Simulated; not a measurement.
Sb

```
Sb
1.0
     4.32940    0.00000    0.00000
    -2.16470    3.74937    0.00000
     0.00000    0.00000   11.48223
Sb
6
Direct
  0.00000 0.00000 0.23152
  0.66667 0.33333 0.56485
  0.33333 0.66667 0.89818
  0.66667 0.33333 0.10182
  0.33333 0.66667 0.43515
  0.00000 0.00000 0.76848
```

Space group R-3m; started from the measured structure prototype, which need not be the ambient phase.

These are results of DFT, r2SCAN+rVV10, plane waves, PAW, not measurements.

Question: What will maps of the valence pseudo-density and electron localisation function show?

Answer: Sb–Sb (2.91 Å): the density is about 0.36 e/Å³ at the midpoint; the ELF peaks at about 0.70 between the atoms.

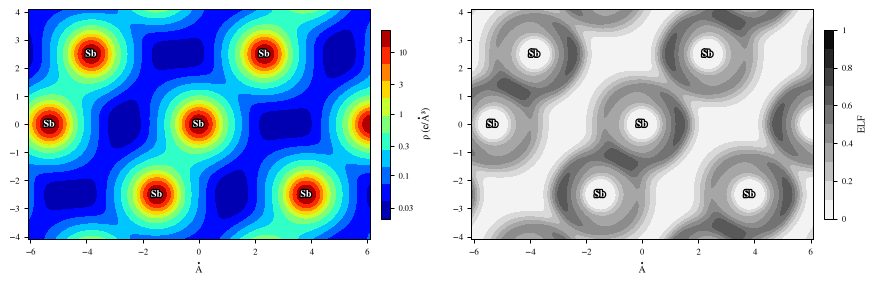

Computed valence pseudo-density and electron localisation function on the (110) plane of the conventional cell, in this order. 

In a PAW calculation such maps are meaningful between the atoms, not at the nuclei.

The r2SCAN+rVV10 relaxation behind this (2 atoms in its input) took 33 s on 2 threads of Intel Xeon at 2.7 GHz, with a peak memory of 0.69 GiB. The host was shared, and the program was a development build.
